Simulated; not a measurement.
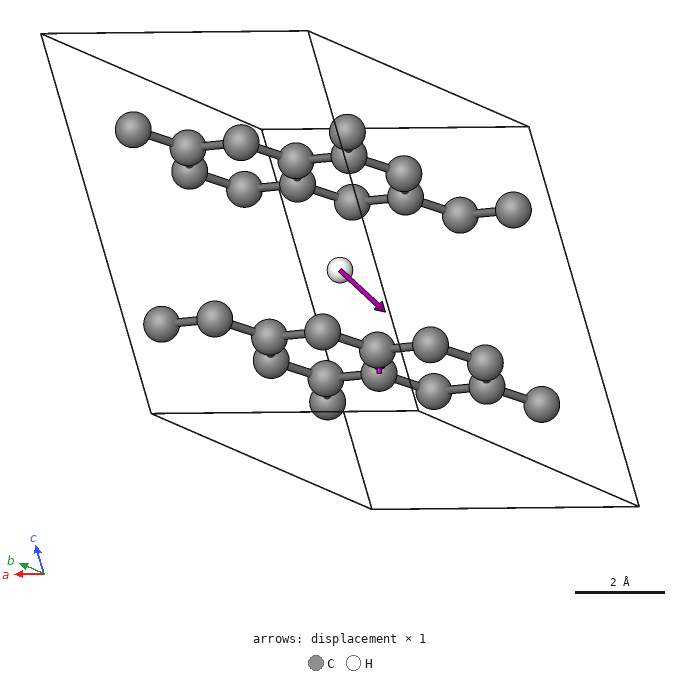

This is a relaxation of a defect cell of composition HC28. The starting structure is drawn; purple arrows show the displacements, at their true length.

The picture is a ball-and-stick view of the cell of the calculation, reduced to other axes (origin shifted), seen from a free direction. Lengths and directions refer to the drawn axes.

Case: H interstitial, charge +0, atoms relaxed.

Level of theory: DFT PBE, scalar-relativistic, plane waves, PAW. Set-up: plane-wave cutoff 420 eV; k-point mesh 4 × 4 × 4; occupations gaussian; smearing width 0.1 eV; no spin polarisation; atoms relaxed in a fixed cell; force threshold 0.02 eV/Å; at most 60 steps.

> Which element moves most?

Hydrogen: up to 1.45 Å, against 0.35 Å for carbon.

> What happened in the run?

The energy falls by 1.632 eV per cell of the calculation in 15 accepted moves (16 points after the start). Largest force component: 0.14 eV/Å at the start, 0.0019 eV/Å at the end. The line search rejected the trial step at point 11 of the run, counted from 0. The atom that moves furthest is the H atom (1.45 Å along [0 −2 −1]). Largest moves by element: H 1.45 Å, C 0.35 Å. The cell stays as it was. Among the contacts that change: C–H 2.510 → 1.130 Å, C–C 1.424 → 1.491 Å, C–C 1.424 → 1.407 Å, C–C 1.424 → 1.435 Å. New near contacts form: C–H (2.51 → 1.13 Å). Bond angles that change, for instance: C–C–C 120.0° → 115.8°.

Limits of the set-up: the periodic images lie only 6.5 Å apart, so the values are limited by the cell's size.

Run time: a run of the PBE relaxation behind this (29 atoms in its input) needed 9 min of wall time on 4 threads of AMD EPYC 7R13 (Zen 3), with a peak memory of 1.4 GiB. Command: `dft run input.yaml --threads 4 --pin off --max-ram 8192MiB --backend cpu --events-out ev --progress --plain --runs-dir out`. The host was shared, and the program was a development build.
